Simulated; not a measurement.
Single-point calculation, with input and output: In4Cu4CS8O2 (part 1 of 2)

The run: single-point calculation of In4Cu4CS8O2 (slab, 19 atoms in the cell). Method and program: DFT PBE+D3(BJ), scalar-relativistic, plane waves, PAW, no spin polarisation.

The structure derives from an entry of the Crystallography Open Database. It belongs to a series of runs on one base structure; here: the whole at its places in the relaxed adsorbed structure. Figures and captions count atoms from 1; the log counts them from 0 in places.

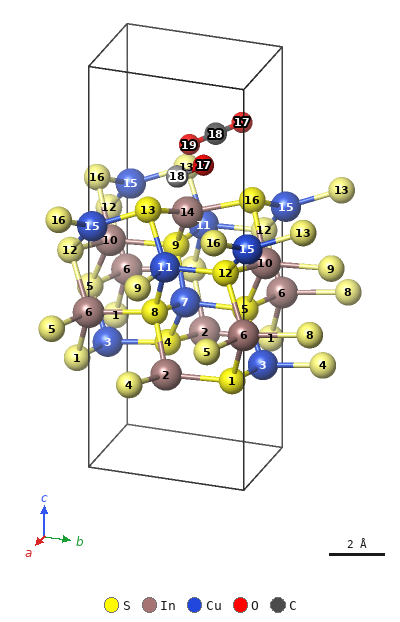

**Figure 1.** The input geometry (ball-and-stick view of the cell of the calculation, with the vacuum cut short, seen slightly off an axis; neighbours outside the cell are drawn fainter; atoms are numbered from 1 in the order of the input).

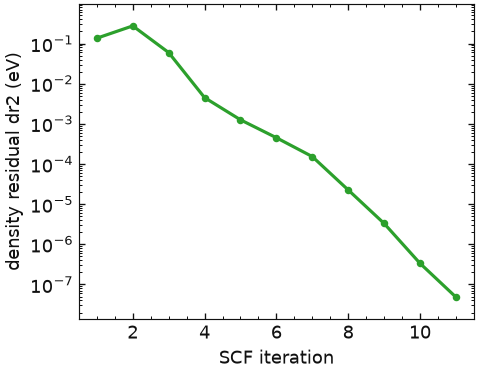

**Figure 2.** Convergence of the self-consistent field: density residual dr2 against the SCF iteration. The residual comes down, with one marked jump up, by a factor of about 2, at step 2.

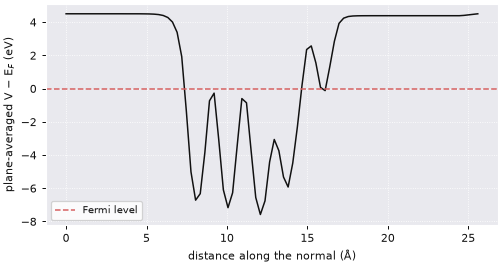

**Figure 3.** Plane average of the electrostatic potential energy of an electron across the cell, from the Fermi level. The vacuum level lies 4.39 eV above the Fermi level on the upper side and 4.50 eV on the lower.

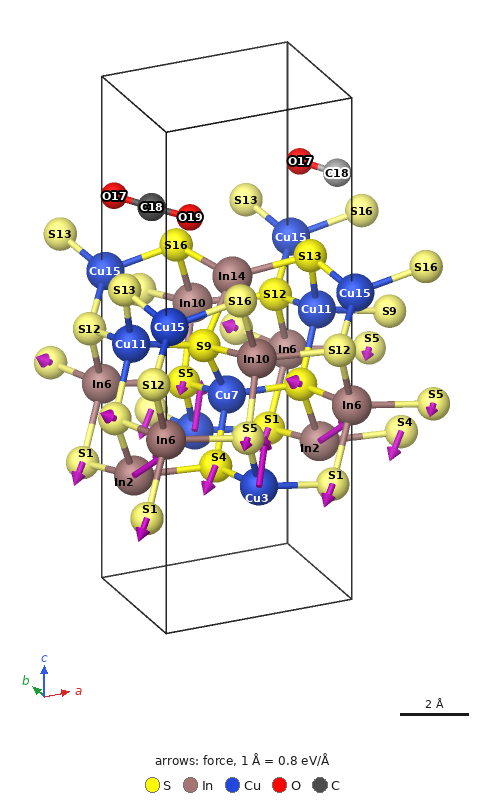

**Figure 4.** Forces on the atoms as pink arrows (ball-and-stick view of the cell of the calculation, with the vacuum cut short, seen slightly off an axis; neighbours outside the cell are drawn fainter; atoms are numbered from 1 in the order of the input); the smallest are left out. The largest act on Cu3 (1.36 eV/Å); In2 (1.10 eV/Å); S4 (0.80 eV/Å); S1 (0.61 eV/Å), among others. The geometry is not a stationary point of this energy.

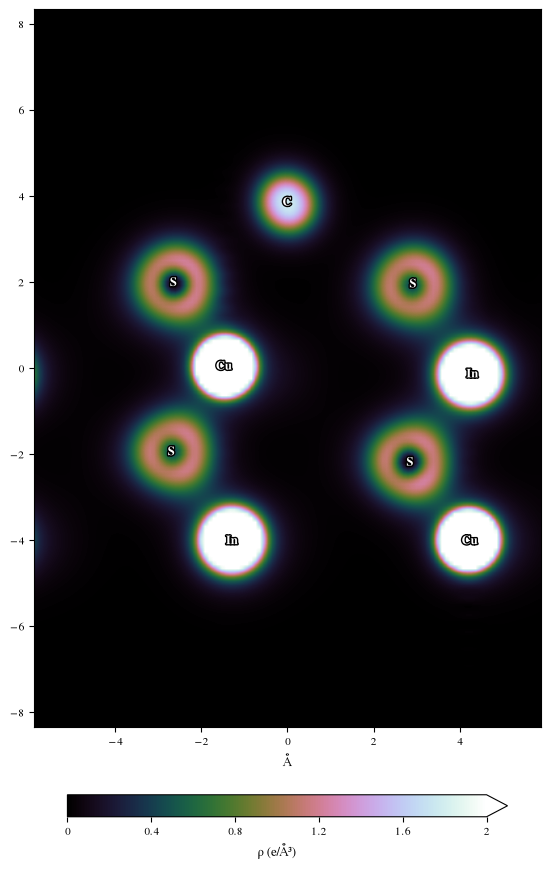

**Figure 5.** Valence charge density (pseudo) on the (11̄0) plane of the calculation cell, a cut from vacuum to vacuum. Cu–S (2.28 Å): ρ at the midpoint is about 0.56 e/Å³. Cu–S (2.34 Å): ρ at the midpoint is about 0.49 e/Å³. In–S (2.51 Å): the density is about 0.46 e/Å³ at the midpoint. The density dies away to nearly zero in the vacuum. The plotted fields are those of the smooth pseudo-waves, so they aren't physical inside the PAW spheres.

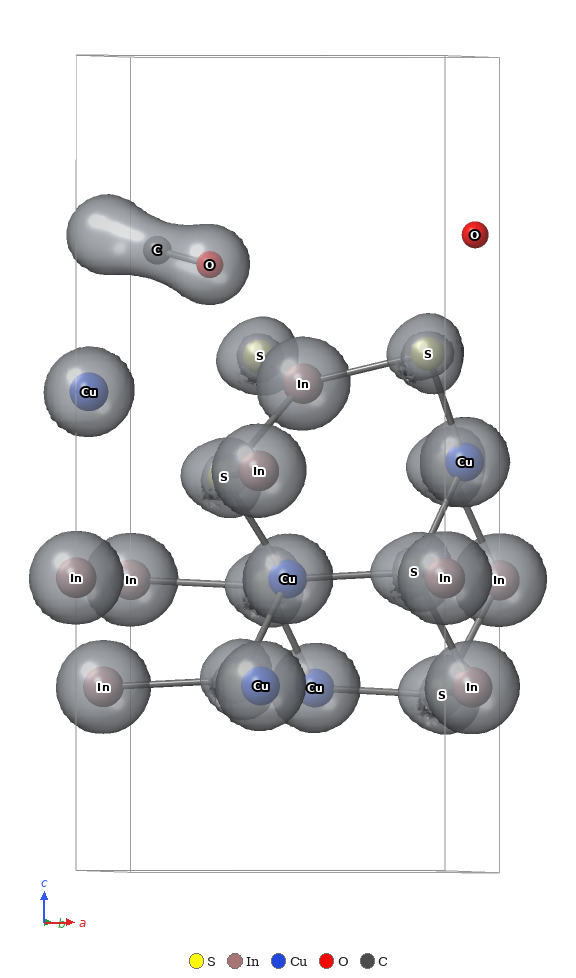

**Figure 6.** Isosurface of the valence electron density at 1 e/Å³ (grey), seen at an oblique angle. Sticks mark near contacts. At this value the density breaks into separate islands; it holds about 60 % of the electrons treated as valence (semicore included). It is pinched off along the Cu–S (2.20 Å), In–S (2.39 Å) and Cu–S (2.28 Å) contacts. On the grid the lowest density along these lines, outside the cores, is 3.4 e/Å³ (C–O, 1.16 Å), 0.6 e/Å³ (Cu–S, 2.20 Å), 0.56 e/Å³ (In–S, 2.39 Å) and 0.53 e/Å³ (Cu–S, 2.28 Å).

The input and output of the run follow.

## Input file
```yaml
crystal:
  lattice:
    - [6.777109806, 0.0, 0.0]
    - [2.3056038383, 6.3728649965, 0.0]
    - [0.0, 0.0, 25.8771399005]
  atoms:
    - { symbol: S, position: [0.8592509853, 0.8907490147, 0.3091531765] }
    - { symbol: In, position: [0.0, 0.5, 0.3138912444] }
    - { symbol: Cu, position: [0.5, 0.0, 0.3138912444] }
    - { symbol: S, position: [0.3907490147, 0.3592509853, 0.3186293123] }
    - { symbol: S, position: [0.3907490147, 0.8592509853, 0.3843653089] }
    - { symbol: In, position: [0.0, 0.0, 0.3891033768] }
    - { symbol: Cu, position: [0.5, 0.5, 0.3891033768] }
    - { symbol: S, position: [0.8592509853, 0.3907490147, 0.3938414447] }
    - { symbol: S, position: [0.3420402294, 0.4009652141, 0.459705418] }
    - { symbol: In, position: [0.4934402538, 0.0137714491, 0.4636564902] }
    - { symbol: Cu, position: [-0.0187840484, 0.4891925597, 0.4706569303] }
    - { symbol: S, position: [0.8833199971, 0.8540033116, 0.4682043293] }
    - { symbol: S, position: [0.9004509711, 0.3584721626, 0.5457903581] }
    - { symbol: In, position: [0.5379582429, 0.5230694249, 0.5251071209] }
    - { symbol: Cu, position: [0.0300183423, 0.0314447706, 0.5185703026] }
    - { symbol: S, position: [0.364852353, 0.8976862473, 0.5445475235] }
    - { symbol: O, position: [0.973679569, 0.7342095674, 0.6290720315] }
    - { symbol: C, position: [1.1308106793, 0.6039690219, 0.6179320938] }
    - { symbol: O, position: [1.2924888047, 0.4745389124, 0.6077320485] }
basis:
  ecutwfc: 420
kpoints:
  mp_grid: { grid: [3, 3, 1] }
hamiltonian:
  xc: pbe
  dispersion: d3bj
scf:
  occupations: { method: gaussian, width: 0.1 }
output:
  forces: true
  eigenvalues: true
  write_density: true
  volumetric_format: npy
efield:
  axis: 3
  dipole_correction: true
  ramp_width: 0.04
```

Run as:
```bash
dft run input.yaml --threads 4 --pin off --max-ram 10240MiB --backend cpu --events-out ev --progress --plain --runs-dir out
```

## The program's output
```
Engine: dft, aarch64-unknown-linux-gnu
Pseudopotentials: kind: paw
Pseudopotential: S, paw, valence charge 6, recommended cutoff 420 eV (normal), S.paw
Pseudopotential: In, paw, valence charge 13, recommended cutoff 420 eV (normal), In.paw
Pseudopotential: Cu, paw, valence charge 19, recommended cutoff 420 eV (normal), Cu.paw
Pseudopotential: O, paw, valence charge 6, recommended cutoff 420 eV (normal), O.paw
Pseudopotential: C, paw, valence charge 4, recommended cutoff 420 eV (normal), C.paw
Functional definition: PBE
  parameter kappa = 0.804
  parameter beta = 0.06672455060314922
  exchange = pbe_x(kappa = kappa, mu = beta*pi^2/3)
  correlation = pbe_c(beta = beta)
Crystal: 19 atoms, lattice volume = 1117.623 Å³
Basis set: ecut = 420 eV, 21841 PW (Γ), exchange–correlation on 96×96×360 points (8 copies of the dense FFT grid, shifted against one another)
Bands: 116, of which v1, the nominal top of the filled ones, is band 96 counted from 1 (95 counted from 0)
Symmetry: 1 space group operations
Space group: P1 (ITA 1), of the structure as read, at distance tolerance 1.0e-4 Å
k-points: 5 of 9 (time reversal used)
Non-local potential: S, projectors of the file, l = 0: 2, l = 1: 2, l = 2: 2
Non-local potential: In, projectors of the file, l = 0: 2, l = 1: 2, l = 2: 2, l = 3: 2
Non-local potential: Cu, projectors of the file, l = 0: 3, l = 1: 2, l = 2: 3, l = 3: 1
Non-local potential: O, projectors of the file, l = 0: 2, l = 1: 2, l = 2: 1
Non-local potential: C, projectors of the file, l = 0: 2, l = 1: 2, l = 2: 1
PAW form: soft (Blöchl's): semilocal exchange-correlation on the pseudo side does not see the compensation charge
PAW one-centre angular grid: S, 110 points (default); XC on 64 Gauss nodes
PAW one-centre angular grid: In, 590 points (default); XC on 64 Gauss nodes
PAW one-centre angular grid: Cu, 590 points (default); XC on 64 Gauss nodes
PAW one-centre angular grid: O, 110 points (default); XC on 64 Gauss nodes
PAW one-centre angular grid: C, 110 points (default); XC on 64 Gauss nodes
Initial density: superposition of atomic densities (neutral atoms: chi_scale 0, normalization atom), corrected by the library's trained network
Initial wavefunctions: pseudopotential atomic-orbital guess
Functional: x = pbe(κ = 0.804, μ = 0.2195149727645171), c = pbe(β = 0.06672455060314922)
```

Timing: the PBE+D3(BJ) single point behind this (19 atoms in its input) needed 29 s on 4 threads of Arm Neoverse V1, with a peak memory of 2.6 GiB. The host was shared with other jobs. The program was a development build.
